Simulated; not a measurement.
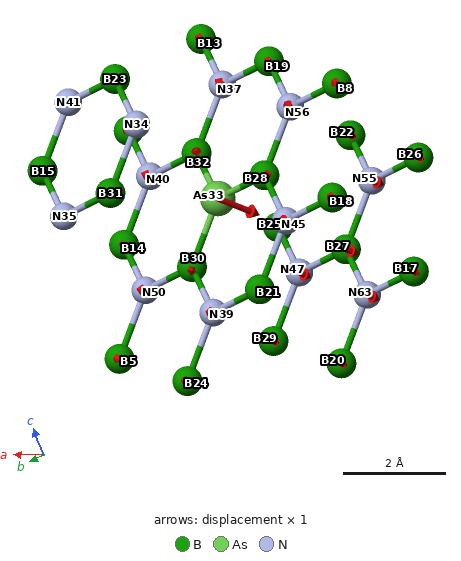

A relaxation of a defect cell of composition B32AsN31 (coarse preliminary run). The starting structure is drawn; red arrows show the displacements, at their true length.

A ball-and-stick model of the atoms within 4.2 Å of the atom that moves most (axes of the cell of the calculation (origin shifted)), seen from a free direction.

Case: As on a N site (a), charge +0, atoms relaxed at the host's cell.

These are results of an electronic-structure code, DFT PBE+D3(BJ), scalar-relativistic, plane waves, PAW, not measurements. Set-up: plane-wave cutoff 420 eV; k-point mesh 1 × 1 × 1; occupations gaussian; smearing width 0.01 eV; no spin polarisation; atoms relaxed in a fixed cell; force threshold 0.025 eV/Å; at most 45 steps.

What happened in the run?

Answer. The largest move is that of the As atom, 1.08 Å along [−1 −1 −1]. By element the largest moves are As 1.08 Å, B 0.32 Å, N 0.32 Å. The lattice vectors keep their values. Among the contacts that change: As–B 3.292 → 2.536 Å, As–B 1.447 → 1.915 Å, As–N 2.506 → 2.853 Å, B–N 1.447 → 1.430 Å. Among the angles between lasting bonds that change: B–As–B 120.0° → 93.4°, N–B–N 120.0° → 126.4°, B–N–B 120.0° → 113.9°. After 11 accepted moves (12 points after the start) the energy has fallen by 13.111 eV per cell of the calculation. The largest force component goes from 27 to 0.0085 eV/Å. 1 step only repeated the SCF at the same geometry.

Time and hardware: the PBE+D3(BJ) relaxation behind this (64 atoms in its input) took 45 s on 4 threads of Arm Neoverse V1, with a peak memory of 0.72 GiB. Launch command: `dft run input.yaml --threads 4 --pin off --max-ram 8192MiB --backend cpu --events-out ev --progress --plain --runs-dir out`. The machine was shared with other jobs. The program was a development build.
